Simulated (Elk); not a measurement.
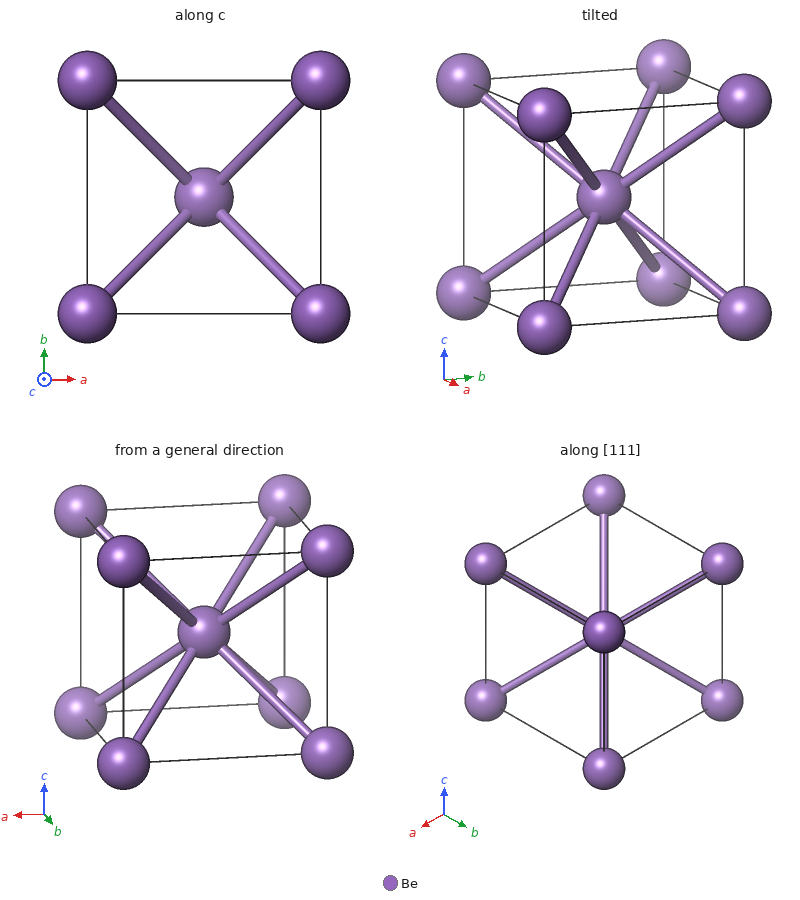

Ball-and-stick representation of a periodic structure, projected along the c axis, slightly off an axis, from a general direction and along [111]. The box is the conventional unit cell; atoms on or close to its faces, edges and corners are drawn wherever they repeat.

The cell is given by a = 2.455 Å, b = 2.455 Å, c = 2.455 Å, α = 90.00°, β = 90.00°, γ = 90.00°.

**How many atoms belong to the cell?**

2 (beryllium), counting shared atoms by their share.

**To which lattice type does it belong?**

Body-centred cubic.

**State the space group and its number.**

Im-3m (No. 229), with Be on 2a.

**Name the structure type.**

Body-centred cubic (W type).

**What is the topology of the bonding, in broad terms?**

The bonds build a three-dimensional framework.

The initial geometry was a structure listed in the Materials Project. The cell was then strained or its atoms displaced on purpose. It was the input of a calculation with Elk.

The Elk run behind this took 12 s of wall time on one thread of Arm Neoverse V1. The command was `OMP_NUM_THREADS=1 elk`. The host was shared with other jobs.
